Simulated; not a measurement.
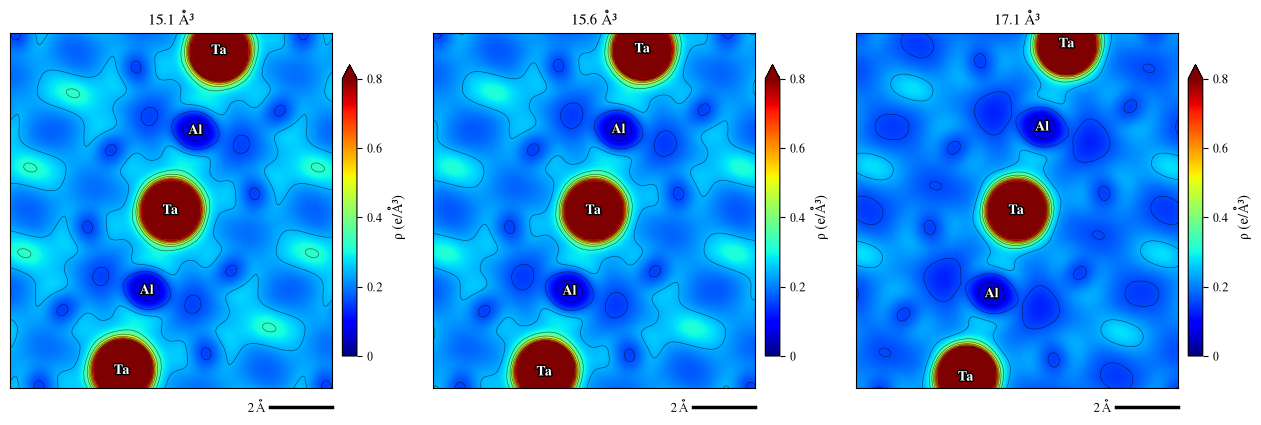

TaAl$_{3}$. The valence electron density of cells scaled evenly to different volumes (given per atom above each panel), on the (111) plane of each (indices in the axes of the cell below), at one length scale and on one colour scale.

Level of theory: DFT PBEsol, scalar-relativistic, plane waves, PAW.

The largest cell:

```
Ta Al
1.0
    -1.97516    1.97516    4.39408
     1.97516   -1.97516    4.39408
     1.97516    1.97516   -4.39408
Ta Al
1 3
Direct
  0.50000 0.50000 0.00000
  0.00000 0.00000 0.00000
  0.75000 0.25000 0.50000
  0.25000 0.75000 0.50000
```

| volume (Å³/atom) | Ta–Al contact in the plane (Å) | ρ at its midpoint (e/Å³) | pressure (GPa) | 
| --- | --- | --- | --- |
| 15.12 | 2.681 | 0.315 | 4.5 | 
| 15.58 | 2.708 | 0.303 | 0.0 | 
| 16.52 | 2.760 | ? | ? | 
| 17.14 | 2.793 | 0.271 | −10.9 | 

### What values belong in the row with question marks?

Over the known rows ln ρ falls by 1.34 per Å of Ta–Al distance (a least-squares line), which gives 0.283 e/Å³ at 2.760 Å; the calculation gives 0.283 e/Å³. For the pressure, a straight line in volume between the neighbouring rows gives −6.6 GPa; the calculation gives −7.2, lower because pressure rises ever faster on compression.

Wall-clock times with 4 atoms in the input: PBEsol fixed-volume relaxation (3 runs), 67 s to 1.8 min each; PBEsol single point, 2.5 min. They ran on one thread of Arm Neoverse V1. This isn't a like-for-like benchmark. The hosts were shared, so the times are rough. The program was a development build.
